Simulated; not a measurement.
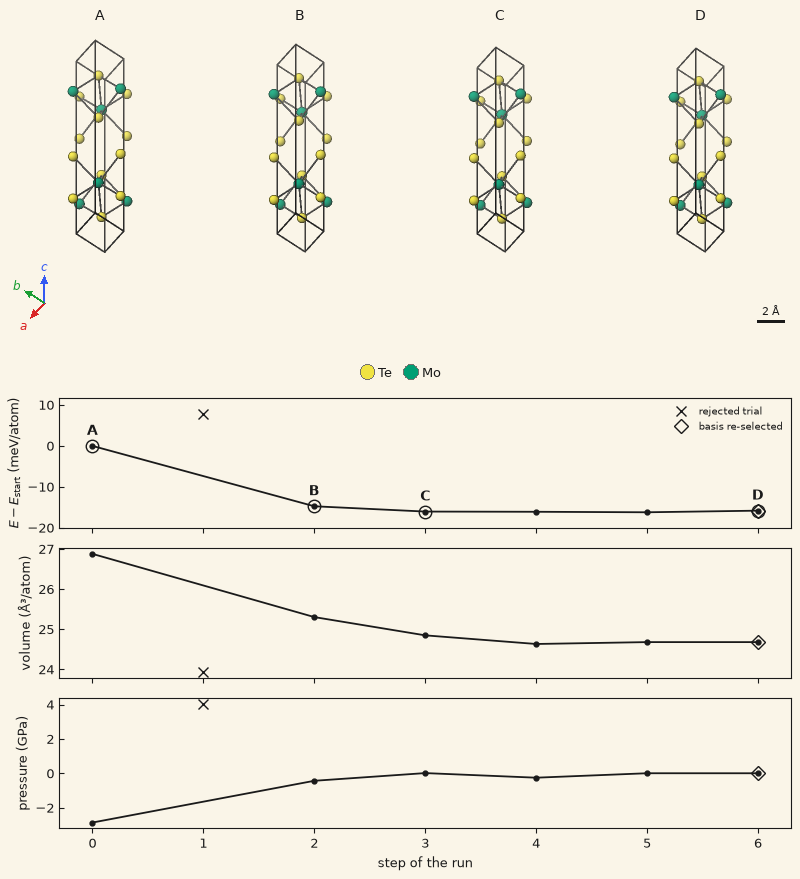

Frames of a relaxation of solid Te₂Mo (set up in P6_3/mmc), marked on the history of the run. Style: ball-and-stick. Shown: the cell of the calculation, from a free direction.

The calculation used DFT PBEsol, scalar-relativistic, plane waves, PAW.

The input:
```yaml
crystal:
  lattice:
    - [3.5656545593, 0.0, 0.0]
    - [-1.7828272797, 3.0879474295, 0.0]
    - [0.0, 0.0, 14.64777841]
  atoms:
    - { symbol: Te, position: [0.33333333, 0.66666667, 0.62782269] }
    - { symbol: Te, position: [0.66666667, 0.33333333, 0.12782269] }
    - { symbol: Te, position: [0.66666667, 0.33333333, 0.37217731] }
    - { symbol: Te, position: [0.33333333, 0.66666667, 0.87217731] }
    - { symbol: Mo, position: [0.33333333, 0.66666667, 0.25] }
    - { symbol: Mo, position: [0.66666667, 0.33333333, 0.75] }
basis:
  ecutwfc: 420
kpoints:
  mp_grid: { grid: [12, 12, 2] }
hamiltonian:
  xc: pbesol
scf:
  occupations: { method: gaussian, width: 0.02 }
output:
  forces: true
  stress: true
  eigenvalues: true
relax:
  adjacent_minimum: "off"
  f_tol: 0.005
  max_steps: 80
  cell: { stress_tol: 0.05 }
```

Command:
```bash
dft run input.yaml --threads 1 --pin off --max-ram 2560MiB --backend cpu --events-out ev --progress --plain --runs-dir out
```

**Describe the path.**

The largest moves relative to the cell, 0.094 Å, are those of Te1, Te2, Te3 and Te4. Te1 goes along −c. Mo stays in place. Cell: a = b 3.566 → 3.494 Å (−2.0 %), c 14.648 → 14.006 Å (−4.4 %). Volume −8.2 %. Near-neighbour distances that change, for instance: Te1–Mo6 2.728 → 2.707 Å. The space group stays P6_3/mmc (No. 194). The energy falls by 15.8 meV per atom in 4 accepted moves (6 points after the start). The largest force component goes from 0.11 to 0.0028 eV/Å. Pressure: −2.85 GPa at the start and 0.01 GPa at the end. The line search rejected the trial step at point 1 of the run, counted from 0. At 1 point the geometry stayed and the basis and grid were re-selected for the new cell (energy shift of 0.4 meV per atom at most each time). Cost: 97 s on 1 thread of Intel(R) Xeon(R) Platinum 8488C (Sapphire Rapids), on a shared host, peak memory 0.63 GiB. From step 0 to 2: Te atoms move most (0.05 Å), volume −5.9 %, energy −14.7 meV per atom. From step 2 to 3: Te atoms move most (0.03 Å), volume −1.8 %, energy −1.3 meV per atom. From step 3 to 6: volume −0.7 %, energy +0.2 meV per atom.

| step | E − E(0), meV/atom | largest force component, eV/Å | pressure, GPa | volume, Å³/atom | note |
| --- | --- | --- | --- | --- | --- |
| 0 | 0.00 | 0.1139 | -2.85 | 26.880 |  |
| 1 | 7.90 | 0.1691 | 4.03 | 23.928 | rejected |
| 2 | -14.74 | 0.0051 | -0.43 | 25.305 |  |
| 3 | -16.03 | 0.0443 | 0.02 | 24.850 |  |
| 4 | -16.08 | 0.0710 | -0.25 | 24.635 |  |
| 5 | -16.20 | 0.0027 | 0.01 | 24.682 |  |
| 6 | -15.81 | 0.0028 | 0.01 | 24.682 | same geometry, new basis |
